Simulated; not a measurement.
**AlGaAs2: a failed or faulty run and its cure**

System: AlGaAs2 (4 atoms in the cell).
Method of the first run: DFT, PBEsol, plane waves, PAW, no spin polarisation.

The structure derives from a Materials Project entry. Some settings of this run were made unusual or wrong on purpose. Text and figures count atoms from 1; the logs count them from 0 in places.

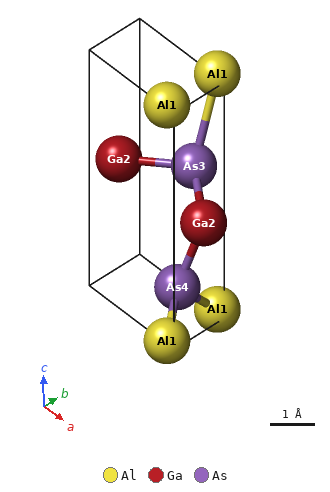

**Figure 1.** The structure (ball-and-stick view of the cell of the calculation, set on other vectors, seen slightly off an axis; atoms are numbered from 1 in the order of the input). An atom can appear more than once, as a periodic image. Near neighbours in the periodic cell (some may lie outside the picture): Al has 4 As at 1.83 to 2.33 Å; Ga has 4 As at 1.72 to 2.12 Å; As has 1 Al at 2.23 Å and 3 Ga at 1.87 to 2.12 Å; As has 3 Al at 1.83 to 2.33 Å and 1 Ga at 1.72 Å.

### Input file, the first run
```yaml
crystal:
  lattice:
    - [1.64023069, 0.89318809, 5.25831373]
    - [-1.59188723, 0.91946129, 5.23885352]
    - [0.04692498, -1.91952388, 5.26748978]
  atoms:
    - { symbol: Al, position: [1.06663788, 0.9048846365, 1.0108040739] }
    - { symbol: Ga, position: [0.4721388472, 0.5627255779, 0.4847239715] }
    - { symbol: As, position: [0.0927461964, 0.1426903701, 0.1668694735] }
    - { symbol: As, position: [0.6184780763, 0.6397004155, 0.5876034811] }
basis:
  ecutwfc: 420
kpoints:
  mp_grid: { grid: [12, 12, 12] }
hamiltonian:
  xc: pbesol
scf:
  occupations: { method: gaussian, width: 0.05 }
  max_iter: 100
output:
  forces: true
  eigenvalues: true
  stress: true
```

Command:
```bash
dft run input.yaml --threads 2 --pin off --max-ram 5120MiB --backend cpu --events-out ev --progress --plain --runs-dir out
```

Hardware: 2 threads of Arm Neoverse V2, 24 GiB of memory available, shared host.

### Output, shortened to warnings, some set-up lines, iterations and results (the first run)
```
Basis set: ecut = 420 eV, 947 PW (Γ), FFT grids on a1−a2, a1−a3, a2, exchange–correlation on 48×48×80 points (8 copies of the dense FFT grid, shifted against one another)
Symmetry: 1 space group operations
k-points: 868 of 1728 (time reversal used)
Initial density: superposition of atomic densities (neutral atoms: chi_scale 0, normalization atom), corrected by the library's trained network
[...]
SCF iter   1: F=—  HF=-13876.570580 eV  |F-HF|=—  |Δ(HF+E_count)|=         —  Δρ=6.69e-3  dr2=1.91e-2  ethr=1.77e-3  ⟨swp⟩=7.1  Hψ=120140  notcnv=0
SCF iter   2: F=—  HF=-13876.567214 eV  |F-HF|=—  |Δ(HF+E_count)|=   3.37e-3  Δρ=3.83e-3  dr2=7.94e-3  ethr=4.15e-5  ⟨swp⟩=2.0  Hψ=35202  notcnv=0  defer=806
SCF iter   3: F=—  HF=-13876.565031 eV  |F-HF|=—  |Δ(HF+E_count)|=   2.18e-3  Δρ=1.30e-3  dr2=1.23e-3  ethr=1.73e-5  ⟨swp⟩=2.0  Hψ=38319  notcnv=0  defer=806
SCF iter   4: F=—  HF=-13876.564408 eV  |F-HF|=—  |Δ(HF+E_count)|=   6.22e-4  Δρ=5.19e-4  dr2=2.59e-4  ethr=2.66e-6  ⟨swp⟩=2.0  Hψ=40014  notcnv=0  defer=806
SCF iter   5: F=—  HF=-13876.564398 eV  |F-HF|=—  |Δ(HF+E_count)|=   1.05e-5  Δρ=1.47e-4  dr2=3.87e-5  ethr=5.63e-7  ⟨swp⟩=2.0  Hψ=43471  notcnv=0  defer=806
SCF iter   6: F=—  HF=-13876.564404 eV  |F-HF|=—  |Δ(HF+E_count)|=   6.02e-6  Δρ=1.03e-4  dr2=9.76e-6  ethr=8.41e-8  ⟨swp⟩=2.0  Hψ=43481  notcnv=0  defer=806
SCF iter   7: F=—  HF=-13876.564400 eV  |F-HF|=—  |Δ(HF+E_count)|=   3.44e-6  Δρ=4.08e-5  dr2=1.63e-6  ethr=2.12e-8  ⟨swp⟩=2.0  Hψ=42935  notcnv=0  defer=806
SCF iter   8: F=—  HF=-13876.564400 eV  |F-HF|=—  |Δ(HF+E_count)|=   2.54e-7  Δρ=1.28e-5  dr2=2.02e-7  ethr=3.53e-9  ⟨swp⟩=2.1  Hψ=35836  notcnv=0  defer=806
SCF iter   9: F=-13876.564400 eV  HF=-13876.564400 eV  |F-HF|=7.82e-8  |Δ(HF+E_count)|=   5.48e-8  Δρ=5.42e-6  dr2=2.95e-8  ethr=2.17e-10  ⟨swp⟩=10.2  Hψ=124116  notcnv=0
SCF 1 converged in 9 iterations: F = -13876.564400 eV  dr2 = 2.95e-8
SCF converged after 9 iterations
Free energy (F): -13876.564400 eV
Harris-Foulkes:  -13876.564400 eV  (|F-HF|=7.82e-8)
Internal energy: -13876.563664 eV  (E = F + TS)
E sigma→0 (E₀):  -13876.564032 eV
Entropy (-TS):   -0.000736 eV (-0.184 meV/atom)
Fermi energy:    18.139721 eV
--- Per-component energies (eV) ---
  E_band       = -203.814432
  E_kinetic    = 403.583177
  E_local      = -5377.263613  (includes V_loc(G=0)·N_el)
  E_nonlocal   = -898.018107
  E_hartree    = 2938.943566
  E_xc         = -293.723249
  E_vxc        = -281.527499  (∫ρ·V_xc dr)
  E_paw        = -5978.738345  (= ΣΔE_a)
  E_vpaw       = 71.528628  (= ΣTr[D̂ρ^β])
  E_aug_tail   = -0.000106  (compensation charges beyond the density's cutoff)
  E_ewald      = -4674.161962
  E_core_change = 2.814974  (= ΣΔE_core)
  E_smearing   = -0.000736  (= −TS)
  E_closure    = 0.000000  (closes the sum)
  Σ components = -13876.564400   (vs F -13876.564400, Δ=0.00e0)
--- Forces (eV/Å), atoms counted from 1 ---
  atom   1  Al    -8.05347744     0.78029970     8.76908652
  atom   2  Ga     1.28607442    -5.92158241   -16.14841533
  atom   3  As    -2.96083456     5.84902459    -9.28437195
  atom   4  As     9.72824781    -0.70775029    16.66371987
  max |Σ_I F_I| component: 1.91e-5 eV/Å
--- Stress (GPa, compression-positive) ---
      193.681142      32.791026      -4.483654
       32.791018     174.043052     -10.614982
       -4.483638     -10.614924     241.237220
  P = ⅓ Tr σ = 202.9871 GPa (2029.871 kbar)
```

Q: What should be changed in this input?

A: This input holds a deliberate fault: a lattice far too small (`crystal.lattice`). The atoms are squeezed together and the pressure is enormous. The run converged all the same; its numbers are those of the faulty input and shouldn't be used.

A run of the same system that converges differs from this input as follows (lines with − go, lines with + come):
```diff
-    - [1.64023069, 0.89318809, 5.25831373]
-    - [-1.59188723, 0.91946129, 5.23885352]
-    - [0.04692498, -1.91952388, 5.26748978]
+    - [2.0502883626, 1.1164851146, 6.5728921601]
+    - [-1.9898590361, 1.1493266082, 6.5485668978]
+    - [0.058656231, -2.3994048535, 6.584362221]
-  max_iter: 100
```

### Output, shortened to warnings, some set-up lines, iterations and results (the second run)
```
Basis set: ecut = 420 eV, 1833 PW (Γ), FFT grids on a1−a2, a1−a3, a2, exchange–correlation on 60×60×96 points (8 copies of the dense FFT grid, shifted against one another)
Symmetry: 1 space group operations
k-points: 868 of 1728 (time reversal used)
Initial density: superposition of atomic densities (neutral atoms: chi_scale 0, normalization atom), corrected by the library's trained network
[...]
SCF iter   1: F=—  HF=-13893.842795 eV  |F-HF|=—  |Δ(HF+E_count)|=         —  Δρ=2.62e-3  dr2=9.59e-3  ethr=1.77e-3  ⟨swp⟩=6.2  Hψ=112543  notcnv=0
SCF iter   2: F=—  HF=-13893.839625 eV  |F-HF|=—  |Δ(HF+E_count)|=   3.17e-3  Δρ=1.33e-3  dr2=2.67e-3  ethr=2.09e-5  ⟨swp⟩=2.1  Hψ=51331  notcnv=0  defer=16
SCF iter   3: F=—  HF=-13893.839325 eV  |F-HF|=—  |Δ(HF+E_count)|=   2.99e-4  Δρ=5.29e-4  dr2=4.01e-4  ethr=5.81e-6  ⟨swp⟩=2.0  Hψ=34606  notcnv=0  defer=16
SCF iter   4: F=—  HF=-13893.839286 eV  |F-HF|=—  |Δ(HF+E_count)|=   3.98e-5  Δρ=2.18e-4  dr2=4.52e-5  ethr=8.73e-7  ⟨swp⟩=2.0  Hψ=34721  notcnv=0  defer=16
SCF iter   5: F=—  HF=-13893.839296 eV  |F-HF|=—  |Δ(HF+E_count)|=   1.04e-5  Δρ=8.05e-5  dr2=6.95e-6  ethr=9.83e-8  ⟨swp⟩=2.0  Hψ=34721  notcnv=0  defer=16
SCF iter   6: F=—  HF=-13893.839304 eV  |F-HF|=—  |Δ(HF+E_count)|=   7.75e-6  Δρ=1.80e-5  dr2=3.65e-7  ethr=1.51e-8  ⟨swp⟩=3.0  Hψ=39061  notcnv=0  defer=16
SCF iter   7: F=-13893.839304 eV  HF=-13893.839304 eV  |F-HF|=5.43e-8  |Δ(HF+E_count)|=   3.26e-7  Δρ=6.92e-6  dr2=4.99e-8  ethr=2.17e-10  ⟨swp⟩=8.9  Hψ=119024  notcnv=0
SCF 1 converged in 7 iterations: F = -13893.839304 eV  dr2 = 4.99e-8
SCF converged after 7 iterations
Free energy (F): -13893.839304 eV
Harris-Foulkes:  -13893.839304 eV  (|F-HF|=5.43e-8)
Internal energy: -13893.839304 eV  (E = F + TS)
E sigma→0 (E₀):  -13893.839304 eV
Fermi energy:    7.377155 eV
--- Per-component energies (eV) ---
  E_band       = -611.520785
  E_kinetic    = 346.628292
  E_local      = -6836.669720  (includes V_loc(G=0)·N_el)
  E_nonlocal   = -900.408877
  E_hartree    = 3488.317156
  E_xc         = -265.593285
  E_vxc        = -246.170197  (∫ρ·V_xc dr)
  E_paw        = -5989.598160  (= ΣΔE_a)
  E_vpaw       = 48.462822  (= ΣTr[D̂ρ^β])
  E_aug_tail   = -0.000115  (compensation charges beyond the density's cutoff)
  E_ewald      = -3739.329570
  E_core_change = 2.814974  (= ΣΔE_core)
  E_smearing   = -0.000000  (= −TS)
  E_closure    = -0.000000  (closes the sum)
  Σ components = -13893.839304   (vs F -13893.839304, Δ=0.00e0)
--- Forces (eV/Å), atoms counted from 1 ---
  atom   1  Al    -2.17454171     0.10321357     1.68144190
  atom   2  Ga     0.46689114    -1.24904899    -3.35340802
  atom   3  As    -0.40220502     1.35850138    -1.89507240
  atom   4  As     2.10984357    -0.21265767     3.56702210
  max |Σ_I F_I| component: 1.64e-5 eV/Å
--- Stress (GPa, compression-positive) ---
        1.721086       2.582985       0.576676
        2.582986      -0.554994      -1.033491
        0.576680      -1.033480       9.689400
  P = ⅓ Tr σ = 3.6185 GPa (36.185 kbar)
```

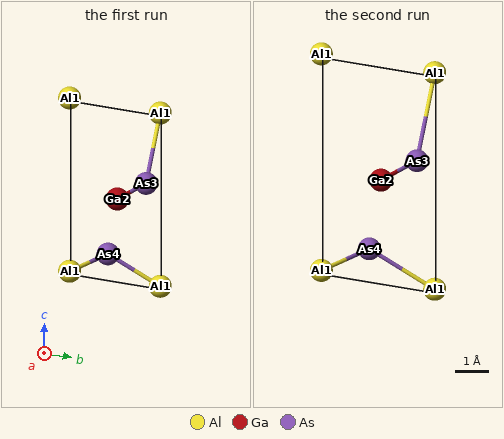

**Figure 2.** The two input geometries at one scale (ball-and-stick view of the cell of the calculation, set on other vectors, along the a axis). The atoms keep their places relative to the cell (all moves are under 0.005 Å). The drawn cell changes as follows: a 3.232 → 4.040 Å (+25.0 %), b 3.233 → 4.041 Å (+25.0 %), c 5.552 → 6.940 Å (+25.0 %); the volume changes by +95.3 %. Among the contacts that change: Al1–As4 2.330 → 2.913 Å, Al1–As3 2.230 → 2.788 Å, Ga2–As3 2.123 → 2.654 Å, Ga2–As4 1.719 → 2.149 Å.

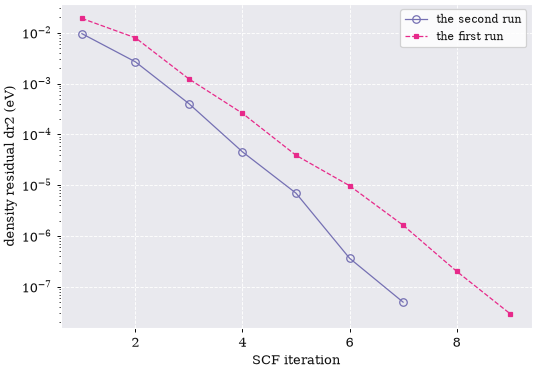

**Figure 3.** Convergence of the two runs: density residual dr2 against the SCF iteration. The second run takes 7 iterations in all, and the first run takes 9.

### The two runs side by side

```tsv
quantity	the first run	the second run
outcome	converged	converged
free energy per atom (eV)	−3469.1411	−3473.4598
gap on the mesh (eV)	0.00	0.49
pressure (GPa)	202.99	3.62
volume per atom (Å³)	12.00	23.43
largest force (eV/Å)	19.309	4.150
SCF iterations	9	7
irreducible k-points	868	868
plane waves at Γ	947	1833
wall time (shared host)	49 s	90 s
```

With the same functional and potentials, the second run lies 4318.7 meV per atom lower. A gap of 0.49 eV opens on the mesh, where the first run has none. The pressure goes from 202.99 to 3.62 GPa. The largest force goes from 19.309 to 4.150 eV/Å. The volume per atom goes from 12.00 to 23.43 Å³. The SCF takes 7 iterations against 9. The plane waves at Γ go from 947 to 1833. On the same kind of shared host the second run took about 1.8 times as long.
